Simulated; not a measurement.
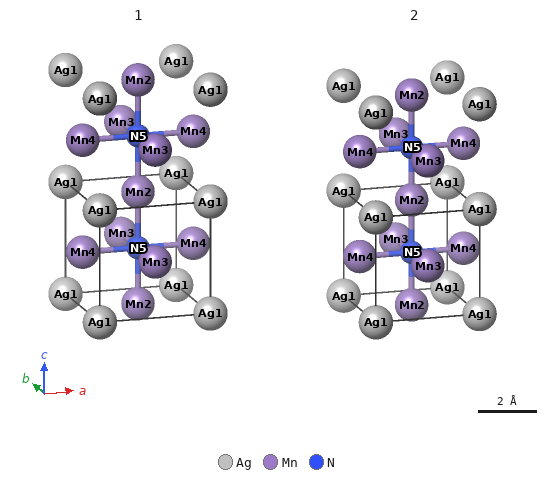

Two geometries of crystalline Mn3AgN (set up in Pm-3m), drawn at one scale. One is the start of a relaxation, the other its converged end. A ball-and-stick model of the cell of the calculation, repeated 1 × 1 × 2 with one cell outlined, seen slightly off an axis.

Method: Kohn-Sham DFT of a periodic cell, LDA, built-in PAW. (plane-wave cutoff 420 eV; k-point mesh 5 × 5 × 5; occupations fermi-dirac; smearing width 0.05 eV; collinear spin; target pressure 0 GPa; cell and atoms relaxed; force threshold 0.01 eV/Å; at most 40 steps)

Question: Which of the two is the end point?

Answer: Structure 2 is the relaxed one. The run lets cell and atoms move. No atom moves by more than 0.005 Å relative to the cell. The volume changes by −17.6 %, with a = b = c 4.019 → 3.768 Å (−6.3 %). Among the contacts that change: Ag1–Mn2 2.842 → 2.664 Å, Mn2–Mn3 2.842 → 2.664 Å, Mn2–N5 2.010 → 1.884 Å. The space group stays Pm-3m (No. 221). After 5 accepted moves (8 points after the start) the energy has fallen by 168 meV per atom. All forces vanish by symmetry, so only the cell relaxes. The pressure goes from −17.95 to 0.00 GPa. The line search rejected the trial step at point 4 of the run. The SCF was repeated twice at an unchanged geometry on a basis and grid sized afresh for the cell, which shifted the energy by 1.6 meV per atom at most. The program noted that the starting moments weren't kept. The run may lie on a higher electronic state than the lowest, so the end point isn't shown to be the ground-state structure.

Limits of the set-up: only the magnetic order of this start and cell was tried (total moment 5.0 μB per cell).

Run time: the LDA cell relaxation behind this (5 atoms in its input) took 31 s of wall time on 2 threads of Arm Neoverse V1, with a peak memory of 0.37 GiB. The command was `dft run input.yaml --threads 2 --pin off --max-ram 5632MiB --backend cpu --events-out ev --progress --plain --runs-dir out`. The host was shared, and the program was a development build.
